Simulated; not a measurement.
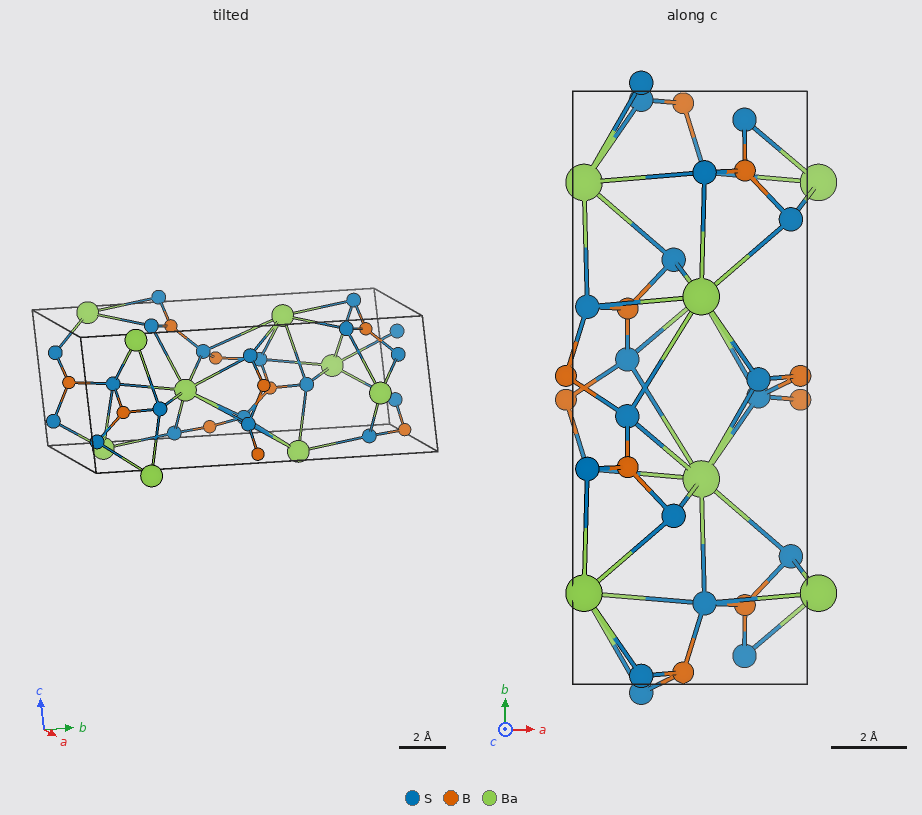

Figure: ball-and-stick view slightly off an axis and along the c axis. The edges of the conventional unit cell are marked.

Sticks mark B–S up to 2.19 Å, Ba–S up to 4.14 Å (cut-off distances).

### Count the atoms and give the formula.

BaB2S4. The cell holds 4 Ba, 8 B, 16 S, counting shared atoms by their share.

### Which of the Bravais lattices applies?

Base-centred monoclinic.

### Does the bonding give isolated units, chains, sheets or a framework?

With all bonds counted the structure is a three-dimensional framework. Leaving out the bonds to Ba, what remains is BS2 chains along [001].

The picture shows a structure as deposited in the Crystallography Open Database, scaled to 104.9 % of the listed volume; the geometry isn't optimised. It was the input of a calculation with the program.

The run behind this (14 atoms in its input) needed 4.7 min on one thread (processor not recorded). The program was a development build.
